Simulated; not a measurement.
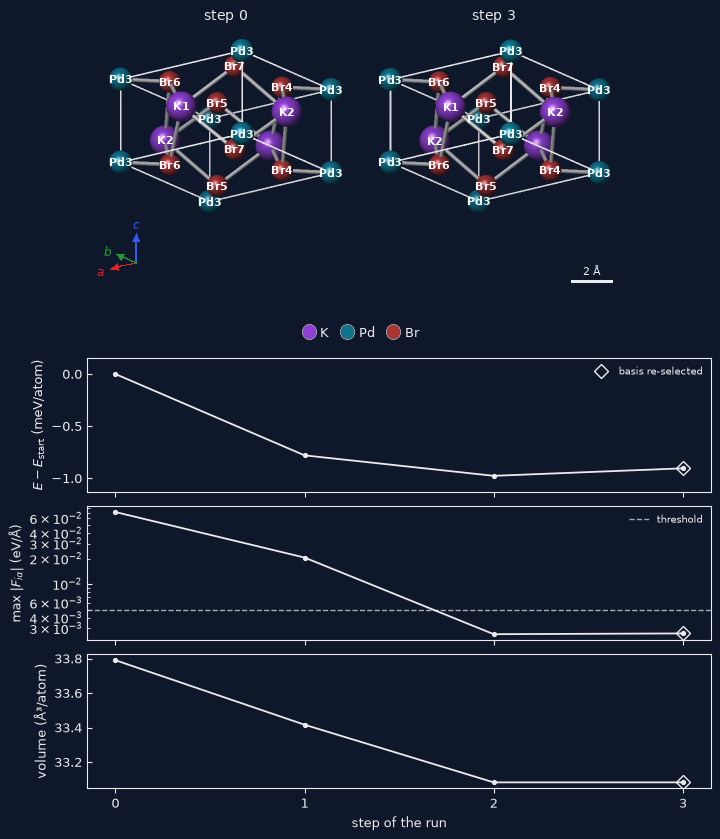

First and last geometry of a relaxation of solid K2PdBr4 (set up in P4/mmm), with the history of the run. Style: ball-and-stick. Shown: the cell of the calculation, from a free direction.

Method: DFT PBEsol, scalar-relativistic, plane waves, PAW. (plane-wave cutoff 420 eV; k-point mesh 4 × 4 × 6; occupations gaussian; smearing width 0.02 eV; no spin polarisation; cell and atoms relaxed; force threshold 0.005 eV/Å; at most 80 steps)

**Read the history and describe the run.**

It converged. The largest moves relative to the cell, 0.010 Å, are those of Br4, Br5, Br6 and Br7. Br4 goes along [1 1 0]. Pd and K stay in place. The drawn cell changes as follows: a = b 7.409 → 7.342 Å (−0.9 %), c 4.309 → 4.296 Å (−0.3 %); the volume changes by −2.1 %. Some distances before and after: K1–Br4 3.396 → 3.373 Å, Pd3–Br4 2.444 → 2.432 Å. The space group stays P4/mmm (No. 123). The energy falls by 0.9 meV per atom in 2 accepted moves (3 points after the start). Largest force component: 0.071 eV/Å at the start, 0.0026 eV/Å at the end. Pressure: −0.46 GPa at the start and 0.00 GPa at the end. The SCF was repeated once at an unchanged geometry on a basis and grid sized afresh for the cell, which shifted the energy by 0.1 meV per atom at most.

Timing: the PBEsol cell relaxation behind this (7 atoms in its input) took 27 s of wall time on 2 threads of Arm Neoverse V2, with a peak memory of 0.56 GiB. The command was `dft run input.yaml --threads 2 --pin off --max-ram 5120MiB --backend cpu --events-out ev --progress --plain --runs-dir out`. The host was shared, and the program was a development build.
